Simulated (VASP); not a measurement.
## Run report: Si, geometry relaxation (part 2 of 2)

Si (P6₃/mmc, 2 atoms in the cell); Kohn-Sham DFT of a periodic cell, PBE, VASP PAW PBE potentials, recommended, no spin polarisation (VASP 6.6.1); cutoff 600 eV, 12×12×6 k-mesh, Gaussian smearing of 0.03 eV. The structure derives from a Materials Project entry.

Geometry of the input (Å; fractional positions):
```
2.6418  0.0000  0.0000
-1.3209  2.2878  0.0000
0.0000  0.0000  4.4424
Si 0.3333  0.6667  0.2500
Si 0.6667  0.3333  0.7500
```

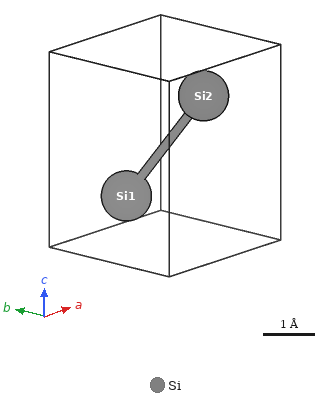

*The geometry at step 1 of the log (ball-and-stick view of the cell of the calculation, seen at an oblique angle; atoms are numbered from 1 in the order of the input).*

Parts of OUTCAR, continued
```
 Free energy of the ion-electron system (eV)
  ---------------------------------------------------
  ext. energy  EPLUGINS =         0.00000000
  ---------------------------------------------------
  free energy    TOTEN  =        -9.80588834 eV

  energy without entropy =       -9.80584643  energy(sigma->0) =       -9.80586738

------------------------ aborting loop because EDIFF is reached ----------------------------------------

  FORCE on cell =-STRESS in cart. coord.  units (eV):
  Direction    XX          YY          ZZ          XY          YZ          ZX
  --------------------------------------------------------------------------------------
  -------------------------------------------------------------------------------------
  Total        1.1172083      1.1172083      1.1518474     -0.0000000      0.0000000      0.0000000
  in kB       66.6674433     66.6674433     68.7344728     -0.0000000      0.0000000      0.0000000
  external PRESSURE =      67.3564531 kB  Pullay stress =       0.0000000 kB

 VOLUME and BASIS-vectors are now :
 -----------------------------------------------------------------------------
  energy-cutoff  :      600.00
  volume of cell :       26.85
      direct lattice vectors                 reciprocal lattice vectors
     2.641753387  0.000000000  0.000000000     0.378536469  0.218548132  0.000000000
    -1.320876694  2.287825544  0.000000000     0.000000000  0.437096265  0.000000000
     0.000000000  0.000000000  4.442380370     0.000000000  0.000000000  0.225104542

 POSITION                                       TOTAL-FORCE (eV/Angst)
 -----------------------------------------------------------------------------------
     -0.00000      1.52522      1.11060        -0.000000     -0.000000      0.000000
      1.32088      0.76261      3.33179         0.000000      0.000000      0.000000
 -----------------------------------------------------------------------------------
    total drift:                               -0.000000      0.000000     -0.000000

  FREE ENERGIE OF THE ION-ELECTRON SYSTEM (eV)
  ---------------------------------------------------
  free  energy   TOTEN  =        -9.8058883369 eV

  energy  without entropy=       -9.8058464282  energy(sigma->0) =       -9.80586738

--------------------------------------- Ionic step        2  -------------------------------------------

 number of electron       8.0000000 magnetization

------------------------ aborting loop because EDIFF is reached ----------------------------------------

  FORCE on cell =-STRESS in cart. coord.  units (eV):
  Direction    XX          YY          ZZ          XY          YZ          ZX
  --------------------------------------------------------------------------------------
  -------------------------------------------------------------------------------------
  Total        1.1387419      1.1387419      1.1072800     -0.0000000      0.0000000      0.0000000
  in kB       67.9524232     67.9524232     66.0749936     -0.0000000      0.0000000      0.0000000
  external PRESSURE =      67.3266133 kB  Pullay stress =       0.0000000 kB

 VOLUME and BASIS-vectors are now :
 -----------------------------------------------------------------------------
  energy-cutoff  :      600.00
  volume of cell :       26.85
      direct lattice vectors                 reciprocal lattice vectors
     2.641017827 -0.000000000  0.000000000     0.378641897  0.218609001  0.000000000
    -1.320508914  2.287188530 -0.000000000     0.000000000  0.437218002  0.000000000
     0.000000000  0.000000000  4.444855245     0.000000000  0.000000000  0.224979205

 POSITION                                       TOTAL-FORCE (eV/Angst)
 -----------------------------------------------------------------------------------
     -0.00000      1.52479      1.11121         0.000000     -0.000000     -0.000000
      1.32051      0.76240      3.33364        -0.000000      0.000000      0.000000
 -----------------------------------------------------------------------------------
    total drift:                               -0.000000      0.000000     -0.000000

  FREE ENERGIE OF THE ION-ELECTRON SYSTEM (eV)
  ---------------------------------------------------
  free  energy   TOTEN  =        -9.8058888901 eV

  energy  without entropy=       -9.8058364145  energy(sigma->0) =       -9.80586265

--------------------------------------- Ionic step        3  -------------------------------------------

 number of electron       8.0000000 magnetization

 Free energy of the ion-electron system (eV)
  ---------------------------------------------------
  ext. energy  EPLUGINS =         0.00000000
  ---------------------------------------------------
  free energy    TOTEN  =        -9.80589321 eV

  energy without entropy =       -9.80584704  energy(sigma->0) =       -9.80587013

 E-fermi :  11.1793     XC(G=0): -11.5003     alpha+bet :-17.8661

 val. band max:       11.1778869127   @ k =   0.3333   0.3333   0.0000
 cond. band min:      11.3036403530   @ k =   0.2500   0.1667   0.3333
 fundamental gap:      0.1257534403
 Fermi energy:        11.1793039676

 k-point     1 :       0.0000    0.0000    0.0000
  band No.  band energies     occupation
      1      -3.9793      2.00000
      2       2.9212      2.00000
      3       3.6061      2.00000
      4      20.4415      0.00000
      5      20.4415      0.00000
      6      21.6514      0.00000
      7      21.6514      0.00000
      8      22.4473      0.00000

 k-point     2 :       0.0833   -0.0000    0.0000
  band No.  band energies     occupation
      1      -3.7863      2.00000
      2       3.1111      2.00000
      3       3.7880      2.00000
      4      17.9162      0.00000
      5      19.1279      0.00000
      6      20.9782      0.00000
      7      22.4860      0.00000
      8      23.1088      0.00000

 k-point     3 :       0.1667   -0.0000    0.0000
  band No.  band energies     occupation
      1      -3.2086      2.00000
      2       3.6786      2.00000
      3       4.3333      2.00000
      4      14.4537      0.00000
      5      17.6638      0.00000
      6      19.8004      0.00000
      7      20.3828      0.00000
      8      21.0869      0.00000

 k-point     4 :       0.2500   -0.0000    0.0000
  band No.  band energies     occupation
      1      -2.2496      2.00000
      2       4.6154      2.00000
      3       5.2395      2.00000
      4      11.1290      1.98225
      5      16.5035      0.00000
      6      17.3579      0.00000
      7      18.2134      0.00000
      8      18.7091      0.00000

 k-point     5 :       0.3333   -0.0000    0.0000
  band No.  band energies     occupation
      1      -0.9157      2.00000
      2       5.8906      2.00000
      3       6.4993      2.00000
      4       8.0965      2.00000
      5      14.5150      0.00000
      6      15.3054      0.00000
      7      15.6711      0.00000
      8      17.8710      0.00000

 [... the levels of 18 k-points are left out ...]

 k-point    24 :       0.3333   -0.0000    0.1667
  band No.  band energies     occupation
      1      -0.7142      2.00000
      2       4.0429      2.00000
      3       8.1714      2.00000
      4       8.7960      2.00000
      5      12.8785      0.00000
      6      15.8470      0.00000
      7      17.2070      0.00000
      8      17.9801      0.00000

 [... further k-points ...]

------------------------ aborting loop because EDIFF is reached ----------------------------------------

  FORCE on cell =-STRESS in cart. coord.  units (eV):
  Direction    XX          YY          ZZ          XY          YZ          ZX
  --------------------------------------------------------------------------------------
  -------------------------------------------------------------------------------------
  Total        1.1288028      1.1288028      1.1279291     -0.0000000      0.0000000      0.0000000
  in kB       67.3593257     67.3593257     67.3071901     -0.0000000      0.0000000      0.0000000
  external PRESSURE =      67.3419472 kB  Pullay stress =       0.0000000 kB

 VOLUME and BASIS-vectors are now :
 -----------------------------------------------------------------------------
  energy-cutoff  :      600.00
  volume of cell :       26.85
      direct lattice vectors                 reciprocal lattice vectors
     2.641367878 -0.000000000  0.000000000     0.378591717  0.218580030  0.000000000
    -1.320683939  2.287491683 -0.000000000     0.000000000  0.437160059  0.000000000
     0.000000000  0.000000000  4.443677202     0.000000000  0.000000000  0.225038848

 POSITION                                       TOTAL-FORCE (eV/Angst)
 -----------------------------------------------------------------------------------
     -0.00000      1.52499      1.11092        -0.000000      0.000000      0.000000
      1.32068      0.76250      3.33276         0.000000     -0.000000      0.000000
 -----------------------------------------------------------------------------------
    total drift:                               -0.000000      0.000000     -0.000000

  FREE ENERGIE OF THE ION-ELECTRON SYSTEM (eV)
  ---------------------------------------------------
  free  energy   TOTEN  =        -9.8058932124 eV

  energy  without entropy=       -9.8058470446  energy(sigma->0) =       -9.80587013

 reached required accuracy - stopping structural energy minimisation
```

CONTCAR
```
Si
   1.00000000000000
     2.6413678779303535   -0.0000000000016307    0.0000000000000000
    -1.3206839390665743    2.2874916830060839   -0.0000000000000000
     0.0000000000000000    0.0000000000000000    4.4436772017094466
  Si
     2
Direct
     0.3333333300000021    0.6666666699999979    0.2500000000000000
     0.6666666699999979    0.3333333300000021    0.7500000000000000

  0.00000000E+00  0.00000000E+00  0.00000000E+00
  0.00000000E+00  0.00000000E+00  0.00000000E+00
```

Trajectory as extended XYZ (Å, eV, eV/Å), 3 frames, from step=0 to step=2
```
2
Lattice="2.6418 0.0000 0.0000 -1.3209 2.2878 0.0000 0.0000 0.0000 4.4424" Properties=species:S:1:pos:R:3:forces:R:3 step=0 energy=-9.80589
Si    0.0000    1.5252    1.1106    0.0000   0.0000   0.0000
Si    1.3209    0.7626    3.3318    0.0000   0.0000   0.0000
2
Lattice="2.6410 -0.0000 0.0000 -1.3205 2.2872 -0.0000 0.0000 0.0000 4.4449" Properties=species:S:1:pos:R:3:forces:R:3 step=1 energy=-9.80589
Si    0.0000    1.5248    1.1112    0.0000   0.0000   0.0000
Si    1.3205    0.7624    3.3336    0.0000   0.0000   0.0000
2
Lattice="2.6414 -0.0000 0.0000 -1.3207 2.2875 -0.0000 0.0000 0.0000 4.4437" Properties=species:S:1:pos:R:3:forces:R:3 step=2 energy=-9.80589
Si    0.0000    1.5250    1.1109    0.0000   0.0000   0.0000
Si    1.3207    0.7625    3.3328    0.0000   0.0000   0.0000
```

Summary

| quantity | value |
| --- | --- |
| outcome | converged |
| space group (tolerance 0.01 Å) | P6₃/mmc (194) |
| electrons treated | 8 |
| free energy | −9.8059 eV |
| gap on the k-point mesh | none (metallic) |
| pressure | 6.73 GPa |
| final volume | 26.85 Å³ |
| largest force (length of the vector) at the end | under 0.001 eV/Å |
| final cell | a = 2.641 Å, b = 2.641 Å, c = 4.444 Å, α = 90.00°, β = 90.00°, γ = 120.00° |
| hardware | 1 thread of Intel Xeon (Granite Rapids), 360 GiB of memory available, shared host |
| wall time | 12 s |
| peak memory | 0.14 GiB |

The cell is under a pressure of 6.7 GPa at this level, so it is not at its volume of zero pressure.
